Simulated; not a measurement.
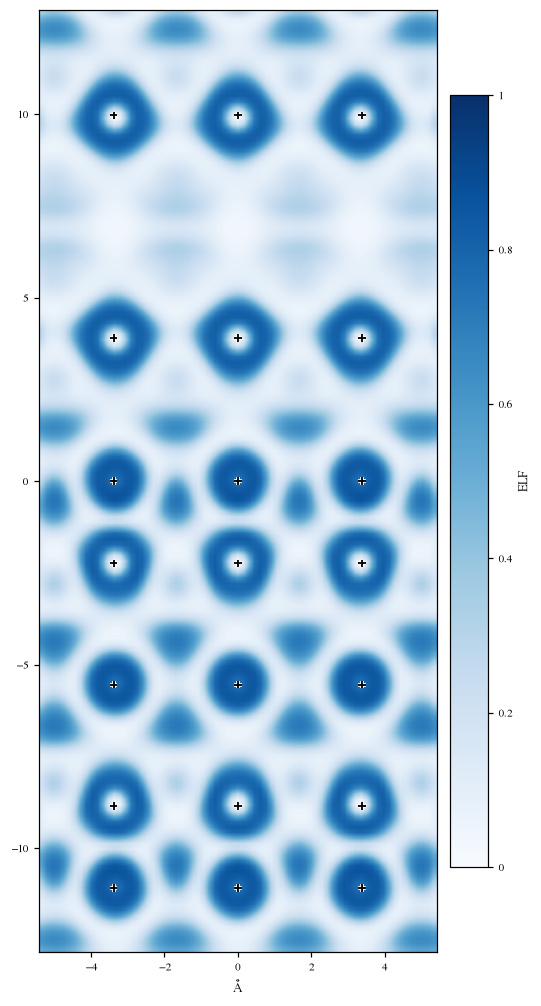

The ELF on a plane through atoms (crosses mark nuclei in the plane).

The calculation used DFT PBEsol, scalar-relativistic, plane waves, PAW.

Candidates:
A. TiClO, a = 3.22 Å, b = 3.97 Å, c = 7.96 Å, α = 90.00°, β = 90.00°, γ = 90.00°. Space group Pmmn; computed without spin polarisation.
B. CoO, a = 3.13 Å, b = 3.13 Å, c = 14.82 Å, α = 90.00°, β = 90.00°, γ = 120.00°. Space group R3m; a cell that goes back to a database of computed crystals (as listed there, or changed since), not necessarily the ambient phase; spin-polarised.
C. Hf₃N₄, a = 3.38 Å, b = 3.38 Å, c = 24.95 Å, α = 90.00°, β = 90.00°, γ = 120.00°. Space group R-3m; a cell that goes back to a database of computed crystals (as listed there, or changed since), not necessarily the ambient phase.

Which candidate gave the map?

Candidate C: Hf₃N₄ on the (010) plane of the conventional cell, which holds Hf and N. Hf–N (2.24 Å): the ELF peaks at about 0.85 in the valence shell of N, 0.7 Å from its nucleus, and is about 0.20 at the midpoint (no shared electron pair shows on this line).

Wall times, where recorded: PBEsol cell relaxation (6 atoms), 69 s on 2 threads of Intel Xeon Platinum 8488C (Sapphire Rapids); PBEsol single point (7 atoms), 81 s on 2 threads of Intel Xeon 6975P-C (Granite Rapids). This isn't a like-for-like benchmark. The hosts were shared with other jobs. The program was a development build.
